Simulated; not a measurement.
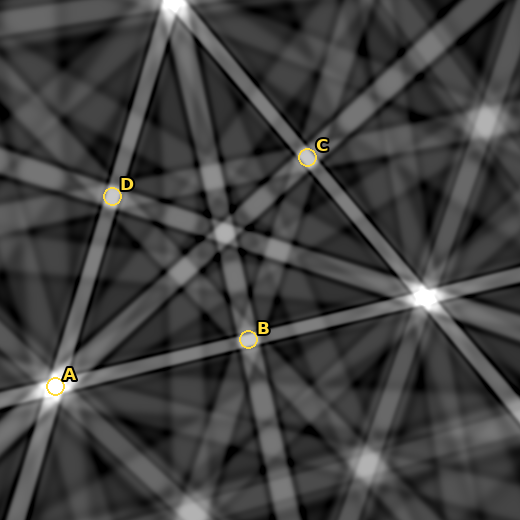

Simulated Kikuchi (electron backscatter) pattern at 20 kV: kinematic bands of width 2θ(Bragg) in gnomonic projection, seen from the camera side; the frame spans ±37° from its centre. Crystal: ScCuO₂, space group R-3m (No. 166), a = 3.23 Å, c = 17.40 Å (hexagonal axes). Structure: coordinates from a relaxation with DFT, PAW plane waves, pbe+U.

Pole A is [2-21] and pole B is [211].

Index the poles C and D.

Answer. C is [-111], 50.6° from A and 30.8° from B. D is [-1-21], 28.0° from A and 30.8° from B.

Which band joins A and B, and how wide is it?

Answer. It comes from the planes common to both zones. The strongest order is 1 0 -2 with d = 2.667 Å, so the band is 2θ = 1.8° wide (λ = 0.0859 Å). Other orders of the same planes (2 0 -4) lie on the same centre line with other widths.

Run time: the run behind this (8 atoms in its input) took 5.3 min on 2 threads of Arm Neoverse N1, with a peak memory of 1.1 GiB. The host was shared, so the time is rough. The program was a development build.
